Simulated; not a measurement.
# Run report: Hf8HO17, geometry relaxation (part 5 of 5)

The same run, continued: Hf8HO17 (slab, 26 atoms in the cell); DFT PBE+D3(BJ), scalar-relativistic, plane waves, PAW, spin-polarised; cutoff 420 eV, 3×3×1 k-mesh, Gaussian smearing of 0.05 eV, collinear spins. The structure derives from an entry of the Crystallography Open Database. The input holds or restrains some coordinates. It belongs to a series of runs on one base structure; here: 1 OH a cell, anchor, over a top O site.

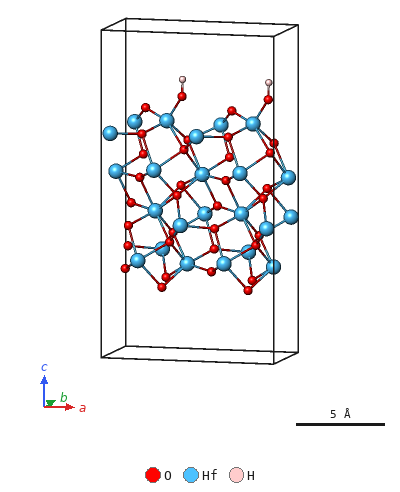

Fig. 1: The geometry at step 22 of the log (ball-and-stick view of the 2 × 1 repeat of the cell, with the vacuum cut short, seen slightly off an axis).

## Log, continued
```
  k-point 2 ↑: bands = ["-60.7365", "-60.6669", "-60.4822", "-60.4088", "-59.7377", "-59.5228", "-58.1864", "-57.7131", "-29.7127", "-29.6430", "-29.5714", "-29.5175", "-29.5043", "-29.3979", "-29.3428", "-29.2855", "-29.2558", "-29.2151", "-29.1681", "-29.1125", "-28.5558", "-28.5093", "-28.4727", "-28.3162", "-28.2760", "-28.2520", "-27.0775", "-26.9029", "-26.7884", "-26.5859", "-26.4708", "-26.4495", "-18.7503", "-17.4823", "-16.9236", "-16.7168", "-16.6263", "-16.4581", "-16.3889", "-16.1501",
      "-15.8926", "-15.8577", "-15.5141", "-15.1179", "-14.9584", "-14.2912", "-13.4595", "-12.9968", "-12.7159", "-10.6321", "-10.6288", "-10.5896", "-10.5863", "-10.5717", "-10.5576", "-10.5512", "-10.5367", "-10.5242", "-10.5158", "-10.5143", "-10.5083", "-10.4760", "-10.4628", "-10.3609", "-10.3601", "-10.3496", "-10.3432", "-10.3388", "-10.3299", "-10.3236", "-10.2770", "-10.2722", "-10.2631", "-10.2563", "-10.2462", "-10.2406", "-10.2271", "-9.6226", "-9.6198", "-9.6136",
      "-9.6102", "-9.6017", "-9.5866", "-9.5804", "-9.4029", "-9.3968", "-9.3930", "-9.3885", "-9.3821", "-9.3712", "-9.3682", "-8.1377", "-8.1312", "-8.1022", "-8.0825", "-8.0651", "-8.0050", "-7.9968", "-7.6028", "-7.6004", "-7.5942", "-7.5849", "-7.5719", "-7.5512", "-7.5442", "-6.6109", "-4.9779", "-4.8367", "-4.4721", "-4.3739", "-4.2244", "-4.0673", "-3.9223", "-3.7815", "-3.6048", "-3.4560", "-3.3034", "-3.1407", "-2.9662", "-2.8447",
      "-2.7735", "-2.6556", "-2.5027", "-2.3800", "-2.2312", "-2.1330", "-2.0563", "-1.9807", "-1.8659", "-1.7489", "-1.6246", "-1.5478", "-1.4786", "-1.3995", "-1.2341", "-1.1226", "-1.0323", "-0.9503", "-0.8171", "-0.7471", "-0.6724", "-0.5617", "-0.4708", "-0.1051", "0.0214", "0.2259", "0.4100", "0.4580", "0.6218", "1.0906", "1.4351", "1.7524", "1.9943", "2.2714", "2.4562", "2.7229", "3.0837", "4.1505", "4.4868", "4.6350",
      "4.9158", "5.1634", "5.2986", "5.4837", "5.6237", "5.7615", "5.9663", "6.0201", "6.1828", "6.3338", "6.6110", "6.7749", "6.8653", "6.9434", "7.0496", "7.1448", "7.2296", "7.3580", "7.5577", "7.6168", "7.7964", "7.9153", "8.1008", "8.1953", "8.3126", "8.3443", "8.5240", "8.5803"]
  k-point 4 ↓: bands = ["-60.6641", "-60.6501", "-60.4820", "-60.4083", "-59.7380", "-59.5236", "-58.1962", "-57.7270", "-29.7242", "-29.5546", "-29.4964", "-29.4726", "-29.4080", "-29.3598", "-29.3438", "-29.2654", "-29.2509", "-29.2078", "-29.1651", "-29.0820", "-28.5698", "-28.5304", "-28.4746", "-28.3101", "-28.2673", "-28.2329", "-27.0966", "-26.9359", "-26.8005", "-26.5855", "-26.4841", "-26.4647", "-18.7220", "-17.4468", "-16.9843", "-16.7557", "-16.6150", "-16.5058", "-16.3030", "-16.1693",
      "-15.8641", "-15.8265", "-15.5136", "-15.1293", "-14.9774", "-14.2609", "-12.6737", "-12.2126", "-11.8412", "-10.6116", "-10.6102", "-10.5823", "-10.5670", "-10.5498", "-10.5381", "-10.5325", "-10.5258", "-10.5171", "-10.5102", "-10.5100", "-10.5015", "-10.4803", "-10.4592", "-10.3605", "-10.3585", "-10.3506", "-10.3443", "-10.3383", "-10.3283", "-10.3247", "-10.2766", "-10.2726", "-10.2632", "-10.2547", "-10.2502", "-10.2400", "-10.2306", "-9.6219", "-9.6199", "-9.6148",
      "-9.6089", "-9.6034", "-9.5865", "-9.5811", "-9.4027", "-9.3972", "-9.3939", "-9.3888", "-9.3837", "-9.3744", "-9.3704", "-8.1383", "-8.1312", "-8.1030", "-8.0833", "-8.0649", "-8.0023", "-7.9946", "-7.6062", "-7.6039", "-7.5969", "-7.5877", "-7.5756", "-7.5538", "-7.5412", "-6.5660", "-4.7245", "-4.4997", "-4.3929", "-4.1935", "-4.1209", "-3.9516", "-3.7385", "-3.6499", "-3.5216", "-3.4586", "-3.2778", "-2.9764", "-2.8971", "-2.8203",
      "-2.7662", "-2.6769", "-2.5367", "-2.4354", "-2.3260", "-2.1787", "-2.1457", "-1.9709", "-1.8504", "-1.7758", "-1.6892", "-1.5753", "-1.4872", "-1.3808", "-1.3012", "-1.2091", "-1.0885", "-0.9829", "-0.9360", "-0.8523", "-0.7085", "-0.5247", "-0.4366", "-0.2304", "-0.0499", "0.1122", "0.3739", "0.7462", "1.3034", "1.5101", "1.8785", "2.2244", "2.3934", "2.5665", "3.2875", "3.9003", "3.9245", "4.2567", "4.6927", "4.9083",
      "5.0520", "5.3002", "5.4258", "5.5960", "5.6820", "5.8844", "6.0432", "6.1098", "6.3973", "6.5267", "6.6520", "6.7549", "6.8185", "6.9735", "7.1545", "7.3144", "7.4431", "7.5619", "7.6605", "7.6917", "7.8698", "7.9437", "8.1854", "8.2618", "8.3771", "8.5821", "8.6856", "8.7501"]
--- Relaxed structure (33 steps of the walk, 33 accepted, 0 SCFs on fresh bases) ---
  F+E_penalty+E_count = -135472.04688015 eV   max|allowed force component| = 3.988e-2 eV/Å
  atoms:
    - { symbol: O, position: [0.6347922139, 0.24191816589999995, 0.27945441969999996] }
    - { symbol: O, position: [0.5361300045, 0.7580818340999999, 0.28707086919999997] }
    - { symbol: O, position: [0.1832406025, 0.33582193869999993, 0.31216777169999993] }
    - { symbol: Hf, position: [0.8445046138, 0.5424419742999999, 0.32132177199999995] }
    - { symbol: Hf, position: [0.4118787139000001, 0.04244197429999999, 0.33659963499999995] }
    - { symbol: O, position: [0.0731427251, 0.8358219386999998, 0.34575363509999996] }
    - { symbol: O, position: [0.7202533231, 0.25808183409999996, 0.37085053779999994] }
    - { symbol: O, position: [0.6215911137000001, 0.7419181658999999, 0.37846698709999993] }
    - { symbol: O, position: [0.26870171170000007, 0.16417806129999998, 0.40356388979999996] }
    - { symbol: Hf, position: [0.9299657230000001, 0.9575580256999999, 0.41271788989999997] }
    - { symbol: Hf, position: [0.4973398231, 0.45755802569999987, 0.4279957529] }
    - { symbol: O, position: [0.1586038343, 0.6641780612999999, 0.43714975319999994] }
    - { symbol: O, position: [0.8038333275285275, 0.2447759508871116, 0.4645386327840946] }
    - { symbol: O, position: [0.7060313405881002, 0.7601496860212712, 0.47418140819389404] }
    - { symbol: O, position: [0.3477218478513477, 0.3301762486087215, 0.4961709548187711] }
    - { symbol: Hf, position: [0.018422092682367507, 0.5409887953954182, 0.5029527740195345] }
    - { symbol: Hf, position: [0.58667777729226, 0.05165810821869391, 0.5196224928594815] }
    - { symbol: O, position: [0.24454240575454914, 0.8311139975995849, 0.5325235914539043] }
    - { symbol: O, position: [0.8774093013006292, 0.2723685887249055, 0.555066156920416] }
    - { symbol: O, position: [0.7830490593085039, 0.763635257752919, 0.5690008942445169] }
    - { symbol: O, position: [0.4144146431260518, 0.19269881863960547, 0.5877683691961052] }
    - { symbol: Hf, position: [0.11163510577221915, 0.9585379126343189, 0.5967473798371012] }
    - { symbol: Hf, position: [0.6343289678872797, 0.47992074952188696, 0.6090691147759592] }
    - { symbol: O, position: [0.32296403652976036, 0.6896402170349155, 0.6289346270127008] }
    - { symbol: O, position: [0.8867518271541812, 0.2087930887961479, 0.6458319281728145] }
    - { symbol: H, position: [0.9338653157184004, 0.23242118898806574, 0.678320165500809] }
--- Löwdin populations: 26 sites ---
  site symbol       q [e]    m [muB]
     0      O      6.4027     0.8836
     1      O      6.5349     0.4857
     2      O      6.5863     0.2507
     3     Hf     24.4729    -0.0441
     4     Hf     24.5931    -0.0550
     5      O      6.6362     0.0082
     6      O      6.6729     0.0030
     7      O      6.6791     0.0008
     8      O      6.6449     0.0011
     9     Hf     24.5805    -0.0030
    10     Hf     24.5767    -0.0016
    11      O      6.6313    -0.0000
    12      O      6.6800     0.0001
    13      O      6.6903     0.0001
    14      O      6.6338     0.0007
    15     Hf     24.5733     0.0020
    16     Hf     24.5810     0.0036
    17      O      6.6609     0.0049
    18      O      6.7148     0.0038
    19      O      6.6841    -0.0031
    20      O      6.6257     0.0164
    21     Hf     24.6065     0.0925
    22     Hf     24.6605     0.3399
    23      O      6.6751    -0.0017
    24      O      6.7144     0.0048
    25      H      0.5974     0.0113
  spilling = 0.002863 (of n_electrons = 311.000000)
```

## File populations.tsv
```
# site	symbol	l	j	q_up	q_dn
# orbitals = lowdin
# n_electrons = 311.000000
# spilling = 0.002863
0	O	0_2S	-	0.929812	0.920273
0	O	1_2P	-	2.713336	1.839267
1	O	0_2S	-	0.911017	0.905239
1	O	1_2P	-	2.599276	2.119368
2	O	0_2S	-	0.878947	0.872399
2	O	1_2P	-	2.539566	2.295376
3	Hf	0_5S	-	0.988833	0.988712
3	Hf	0_6S	-	0.205079	0.210657
3	Hf	1_5P	-	2.992773	2.991265
3	Hf	2_5D	-	1.029186	1.070216
3	Hf	3_4F	-	6.998524	6.997667
4	Hf	0_5S	-	0.986680	0.986587
4	Hf	0_6S	-	0.210731	0.215950
4	Hf	1_5P	-	2.992444	2.992063
4	Hf	2_5D	-	1.081059	1.131858
4	Hf	3_4F	-	6.998137	6.997576
5	O	0_2S	-	0.845793	0.846020
5	O	1_2P	-	2.476398	2.467984
6	O	0_2S	-	0.848703	0.848593
6	O	1_2P	-	2.489244	2.486354
7	O	0_2S	-	0.851336	0.851550
7	O	1_2P	-	2.488641	2.487617
8	O	0_2S	-	0.844912	0.845131
8	O	1_2P	-	2.478116	2.476774
9	Hf	0_5S	-	0.984427	0.984453
9	Hf	0_6S	-	0.221814	0.222329
9	Hf	1_5P	-	2.991285	2.991268
9	Hf	2_5D	-	1.092970	1.095403
9	Hf	3_4F	-	6.998262	6.998258
10	Hf	0_5S	-	0.984384	0.984393
10	Hf	0_6S	-	0.219437	0.219857
10	Hf	1_5P	-	2.991520	2.991508
10	Hf	2_5D	-	1.094015	1.095204
10	Hf	3_4F	-	6.998207	6.998197
11	O	0_2S	-	0.843273	0.843308
11	O	1_2P	-	2.472370	2.472354
12	O	0_2S	-	0.845862	0.845835
12	O	1_2P	-	2.494191	2.494149
13	O	0_2S	-	0.849745	0.849718
13	O	1_2P	-	2.495469	2.495377
14	O	0_2S	-	0.841655	0.841401
14	O	1_2P	-	2.475584	2.475147
15	Hf	0_5S	-	0.984269	0.984217
15	Hf	0_6S	-	0.220858	0.220530
15	Hf	1_5P	-	2.991453	2.991430
15	Hf	2_5D	-	1.092765	1.091157
15	Hf	3_4F	-	6.998324	6.998319
16	Hf	0_5S	-	0.984583	0.984209
16	Hf	0_6S	-	0.219657	0.217702
16	Hf	1_5P	-	2.991297	2.991200
16	Hf	2_5D	-	1.098672	1.097551
16	Hf	3_4F	-	6.998088	6.998085
17	O	0_2S	-	0.847831	0.846926
17	O	1_2P	-	2.485093	2.481093
18	O	0_2S	-	0.856118	0.855131
18	O	1_2P	-	2.503179	2.500381
19	O	0_2S	-	0.851529	0.850388
19	O	1_2P	-	2.488945	2.493234
20	O	0_2S	-	0.848088	0.838676
20	O	1_2P	-	2.472952	2.465987
21	Hf	0_5S	-	0.986409	0.986377
21	Hf	0_6S	-	0.243741	0.214989
21	Hf	1_5P	-	2.990098	2.989844
21	Hf	2_5D	-	1.131363	1.067926
21	Hf	3_4F	-	6.997878	6.997877
22	Hf	0_5S	-	0.987929	0.987861
22	Hf	0_6S	-	0.312915	0.198087
22	Hf	1_5P	-	2.988814	2.988585
22	Hf	2_5D	-	1.212950	0.988188
22	Hf	3_4F	-	6.997577	6.997601
23	O	0_2S	-	0.867555	0.866137
23	O	1_2P	-	2.469112	2.472273
24	O	0_2S	-	0.831154	0.825751
24	O	1_2P	-	2.528437	2.529033
25	H	0_1S	-	0.304368	0.293072
```

## Trajectory as extended XYZ (Å, eV, eV/Å), 4 of the 33 frames kept, from step=1 to step=33
```
26
Lattice="5.1261 0.0000 0.0000 0.0000 5.2022 0.0000 0.0000 0.0000 28.6272" Properties=species:S:1:pos:R:3:forces:R:3 step=1 energy=-135466.27417
O     3.2540    1.2585    8.0000    0.0186   0.3781   1.2797
O     2.7483    3.9437    8.2180    1.4705   0.1587   1.4644
O     0.9393    1.7470    8.9365   -0.7604   0.1001   0.4596
Hf    4.3290    2.8219    9.1985   -1.0272  -1.1972  -1.7797
Hf    2.1113    0.2208    9.6359    0.2648   0.3256  -4.2254
O     0.3749    4.3481    9.8980   -0.4695   0.1685   0.9865
O     3.6921    1.3426   10.6164    0.3028   0.2997   1.6337
O     3.1863    3.8596   10.8345    0.2285  -0.4681   1.9868
O     1.3774    0.8541   11.5529   -0.0955   0.4446   1.5963
Hf    4.7671    4.9814   11.8150    0.0916   0.3488  -2.3934
Hf    2.5494    2.3803   12.2523    0.0537  -0.2617  -1.9377
O     0.8130    3.4552   12.5144   -0.0614  -0.2969   0.9762
O     4.1313    1.2801   13.3097   -0.0057  -0.0045  -0.0655
O     3.6228    3.9618   13.5552   -0.0051  -0.0119  -0.0285
O     1.7897    1.7276   14.2186    0.0143   0.0391  -0.0342
Hf    0.0899    2.8160   14.3978    0.0439   0.0321   0.1377
Hf    3.0267    0.2706   14.8707   -0.0510  -0.0501   0.1167
O     1.2587    4.3439   15.2192    0.0126   0.0398  -0.1631
O     4.5026    1.4301   15.9289   -0.0072   0.0097  -0.1514
O     4.0318    3.9738   16.2293   -0.0078   0.0972   0.0006
O     2.1652    0.9404   16.8488    0.0857   0.0846  -0.1604
Hf    0.5877    4.9601   17.0431    0.5073  -0.4392   0.6203
Hf    3.1749    2.5251   17.3618   -0.6420   0.1835   1.2767
O     1.6042    3.5697   17.9852   -0.1522   0.1555  -3.3577
O     1.6042    3.5697   20.0552   -0.1122  -0.4423   1.1279
H     1.8770    3.8624   20.9352    0.3033   0.3064   0.6345
26
Lattice="5.1261 0.0000 0.0000 0.0000 5.2022 0.0000 0.0000 0.0000 28.6272" Properties=species:S:1:pos:R:3:forces:R:3 step=12 energy=-135471.04230
O     3.2540    1.2585    8.0000    0.2039   0.3454   1.3502
O     2.7483    3.9437    8.2180    1.2982   0.2225   1.5972
O     0.9393    1.7470    8.9365   -0.7911   0.1027   0.5052
Hf    4.3290    2.8219    9.1985   -1.1070  -1.3741  -1.9754
Hf    2.1113    0.2208    9.6359    0.3742   0.4502  -4.4850
O     0.3749    4.3481    9.8980   -0.4663   0.1942   1.0903
O     3.6921    1.3426   10.6164    0.3094   0.2806   1.7778
O     3.1863    3.8596   10.8345    0.2106  -0.5613   2.0601
O     1.3774    0.8541   11.5529   -0.0764   0.5202   1.9248
Hf    4.7671    4.9814   11.8150    0.0489   0.3373  -2.4959
Hf    2.5494    2.3803   12.2523   -0.1166   0.1225  -2.0514
O     0.8130    3.4552   12.5144   -0.3217  -0.4299   0.9707
O     4.1137    1.3008   13.3177    0.0218   0.0427   0.1121
O     3.5976    4.0029   13.5395    0.0158  -0.0250   0.0602
O     1.8124    1.8604   14.3067   -0.0436   0.0262   0.0939
Hf    0.0435    2.8396   14.4043   -0.0550   0.0844  -0.1631
Hf    2.9708    0.2941   14.8757    0.0144  -0.1124  -0.1839
O     1.0859    4.5405   15.0650   -0.0063  -0.0581   0.0403
O     4.4272    1.4643   15.9510   -0.0786   0.1116  -0.0557
O     3.8223    4.0085   16.2311    0.0521  -0.0441  -0.0574
O     2.1524    0.8577   16.9954    0.0174   0.0252  -0.0922
Hf    0.4342    5.0867   16.8907   -0.0694  -0.1792   0.1456
Hf    2.9378    2.6253   17.5009   -0.0390   0.1235   0.4793
O     1.1253    3.3867   17.6189    0.0920   0.0515  -0.0229
O     3.2087    2.8684   19.4209    0.4355  -0.0355  -0.0151
H     2.9212    3.2756   20.2586    0.0794  -0.2226  -0.6125
26
Lattice="5.1261 0.0000 0.0000 0.0000 5.2022 0.0000 0.0000 0.0000 28.6272" Properties=species:S:1:pos:R:3:forces:R:3 step=22 energy=-135471.52985
O     3.2540    1.2585    8.0000    0.2313   0.3806   1.4339
O     2.7483    3.9437    8.2180    1.3361   0.2204   1.7157
O     0.9393    1.7470    8.9365   -0.8285   0.0842   0.5934
Hf    4.3290    2.8219    9.1985   -1.1422  -1.4312  -2.2474
Hf    2.1113    0.2208    9.6359    0.3817   0.4994  -4.8128
O     0.3749    4.3481    9.8980   -0.4971   0.2328   1.2834
O     3.6921    1.3426   10.6164    0.3220   0.2511   2.0322
O     3.1863    3.8596   10.8345    0.2178  -0.5384   2.2619
O     1.3774    0.8541   11.5529   -0.0898   0.5464   1.9020
Hf    4.7671    4.9814   11.8150    0.0458   0.4500  -2.9464
Hf    2.5494    2.3803   12.2523    0.0850  -0.2579  -2.3097
O     0.8130    3.4552   12.5144   -0.0761  -0.3424   1.1864
O     4.1431    1.2981   13.3365   -0.0120   0.0008  -0.0576
O     3.6258    3.9883   13.5558    0.0034  -0.0281  -0.0266
O     1.7999    1.7477   14.2368    0.0008  -0.0112  -0.0344
Hf    0.0866    2.8260   14.3883   -0.0042  -0.0103   0.0520
Hf    3.0455    0.2937   14.8806    0.0038   0.0444   0.0199
O     1.2915    4.3387   15.2278    0.0297  -0.0340   0.0206
O     4.5286    1.4261   15.9751   -0.0230  -0.0529  -0.0313
O     4.0403    3.9727   16.1852   -0.0249   0.0106   0.0449
O     2.1383    1.0287   16.8478    0.0269   0.0265  -0.0426
Hf    0.5905    5.0084   16.9806   -0.1086   0.0442   0.0850
Hf    3.1745    2.5996   17.4468    0.0763   0.0577   0.1284
O     1.6135    3.6602   18.0084    0.0302   0.0263   0.0109
O     4.2572    1.9596   18.9702   -0.1019   0.0134   0.3264
H     4.2209    2.1946   19.9217    0.1158  -0.1820  -0.5867
26
Lattice="5.1261 0.0000 0.0000 0.0000 5.2022 0.0000 0.0000 0.0000 28.6272" Properties=species:S:1:pos:R:3:forces:R:3 step=33 energy=-135472.04688
O     3.2540    1.2585    8.0000    0.1890   0.3237   1.2930
O     2.7483    3.9437    8.2180    1.2807   0.2089   1.5209
O     0.9393    1.7470    8.9365   -0.7759   0.1301   0.4329
Hf    4.3290    2.8219    9.1985   -1.0811  -1.3492  -1.8226
Hf    2.1113    0.2208    9.6359    0.3414   0.4641  -4.2304
O     0.3749    4.3481    9.8980   -0.4448   0.1503   0.9705
O     3.6921    1.3426   10.6164    0.3036   0.3123   1.6166
O     3.1863    3.8596   10.8345    0.2331  -0.4519   2.0096
O     1.3774    0.8541   11.5529   -0.1239   0.4271   1.5744
Hf    4.7671    4.9814   11.8150    0.0766   0.4055  -2.3821
Hf    2.5494    2.3803   12.2523    0.1039  -0.3551  -2.0107
O     0.8130    3.4552   12.5144   -0.1165  -0.2691   1.0214
O     4.1205    1.2734   13.2984    0.0006   0.0103   0.0070
O     3.6192    3.9544   13.5745    0.0102  -0.0053  -0.0074
O     1.7825    1.7176   14.2040    0.0140  -0.0023   0.0043
Hf    0.0944    2.8143   14.3981   -0.0082   0.0029   0.0050
Hf    3.0074    0.2687   14.8753   -0.0146  -0.0049  -0.0038
O     1.2535    4.3236   15.2447    0.0110   0.0168   0.0083
O     4.4977    1.4169   15.8900    0.0019   0.0064   0.0036
O     4.0140    3.9726   16.2889    0.0014   0.0013  -0.0188
O     2.1243    1.0025   16.8262   -0.0215  -0.0003   0.0044
Hf    0.5723    4.9865   17.0832   -0.0019  -0.0140   0.0105
Hf    3.2516    2.4966   17.4359    0.0180  -0.0146   0.0027
O     1.6555    3.5876   18.0046    0.0016   0.0073  -0.0075
O     4.5456    1.0862   18.4884    0.0172   0.0096   0.0381
H     4.7871    1.2091   19.4184   -0.0159  -0.0100  -0.0399
```

## Results in brief

- outcome: converged under the restraints of the input
- electrons treated: 311
- free energy: −135472.0469 eV
- work function, top face: 2.16 eV
- work function, bottom face: 7.75 eV
- Fermi energy: 3.300 eV
- gap on the k-point mesh: none (metallic)
- net moment of the cell: 2.05 μB
- integrated absolute moment: 2.23 μB
- final volume: 763.40 Å³
- work function (upper face): 2.16 eV
- largest force (length of the vector) at the end, held atoms and coordinates included: 4.269 eV/Å
- hardware: 8 threads of Intel Xeon @ 2.50GHz (Skylake/Cascade Lake), 32 GiB of memory available, shared host
- wall time: 22 min (CPU time 2.8 h)
- peak memory: 5.5 GiB

## Remarks

The electronic state found may not be the lowest one. Notes on the run: the exchange-correlation potential is rough where the density is thin. Spin–orbit coupling is left out, which matters for Hf.
